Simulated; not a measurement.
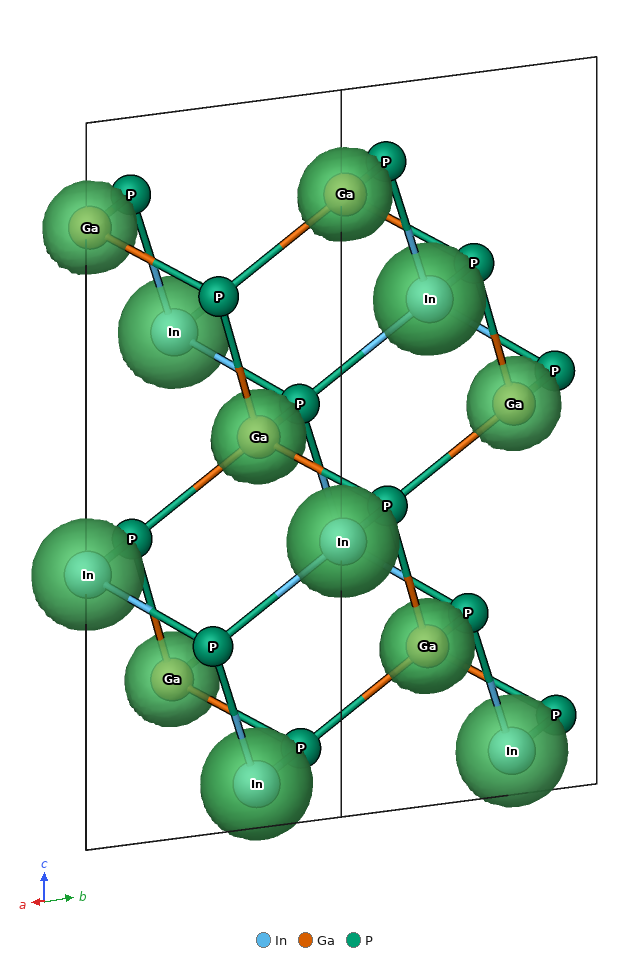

Figure 1: InGaP2. Isosurface of the valence pseudo-density at 1 e/Å³ (green), seen along [110]. Sticks mark near contacts.

Space group Cm; a cell that goes back to a database of computed crystals (as listed there, or changed since), not necessarily the ambient phase; not relaxed (largest force 1.8 eV/Å); computed pressure about −6 GPa in this cell.

Level of theory: DFT LDA, scalar-relativistic, plane waves, PAW.

The density is the valence pseudo-density of a PAW calculation; it isn't the true density close to the nuclei.

```cif
data_structure
_symmetry_space_group_name_H-M 'P 1'
_symmetry_Int_Tables_number 1
_cell_length_a 13.4736
_cell_length_b 4.0547
_cell_length_c 11.9300
_cell_angle_alpha 90.000
_cell_angle_beta 114.285
_cell_angle_gamma 90.000
_cell_volume 594.09
loop_
_atom_site_label
_atom_site_type_symbol
_atom_site_fract_x
_atom_site_fract_y
_atom_site_fract_z
_atom_site_occupancy
In1 In 0.83194 0.50000 0.06053 1
In2 In 0.33194 0.00000 0.06053 1
In3 In 0.49303 0.50000 0.37854 1
In4 In 0.99303 0.00000 0.37854 1
In5 In 0.15411 0.50000 0.69654 1
In6 In 0.65411 0.00000 0.69654 1
Ga1 Ga 0.48469 0.50000 0.85554 1
Ga2 Ga 0.98469 0.00000 0.85554 1
Ga3 Ga 0.16252 0.50000 0.21953 1
Ga4 Ga 0.66252 0.00000 0.21953 1
Ga5 Ga 0.82361 0.50000 0.53753 1
Ga6 Ga 0.32361 0.00000 0.53753 1
P1 P 0.32489 0.50000 0.89350 1
P2 P 0.82489 0.00000 0.89350 1
P3 P 0.00271 0.50000 0.25748 1
P4 P 0.50271 0.00000 0.25748 1
P5 P 0.66380 0.50000 0.57549 1
P6 P 0.16380 0.00000 0.57549 1
P7 P 0.65827 0.50000 0.10178 1
P8 P 0.15827 0.00000 0.10178 1
P9 P 0.31936 0.50000 0.41979 1
P10 P 0.81936 0.00000 0.41979 1
P11 P 0.98044 0.50000 0.73779 1
P12 P 0.48044 0.00000 0.73779 1
```

> Which contacts does the surface bridge?

At this value the density breaks into separate islands; it holds about 50 % of the electrons treated as valence (semicore included). It bridges none of the near contacts. It is pinched off along the sampled Ga–P (2.38 Å), In–P (2.52 Å), Ga–P (2.45 Å) and In–P (2.58 Å) contacts. On the grid the lowest density along these lines, outside the cores, is 0.51 e/Å³ (Ga–P, 2.38 Å), 0.46 e/Å³ (In–P, 2.52 Å), 0.45 e/Å³ (Ga–P, 2.45 Å) and 0.43 e/Å³ (In–P, 2.58 Å).

Time and hardware: the LDA single point behind this (12 atoms in its input) took 62 s (wall time) on 2 threads of Intel Xeon 6975P-C (Granite Rapids), with a peak memory of 1.4 GiB. Launch command: `dft run input.yaml --threads 2 --pin off --max-ram 5120MiB --backend cpu --events-out ev --progress --plain --runs-dir out`. The host was shared, and the program was a development build.
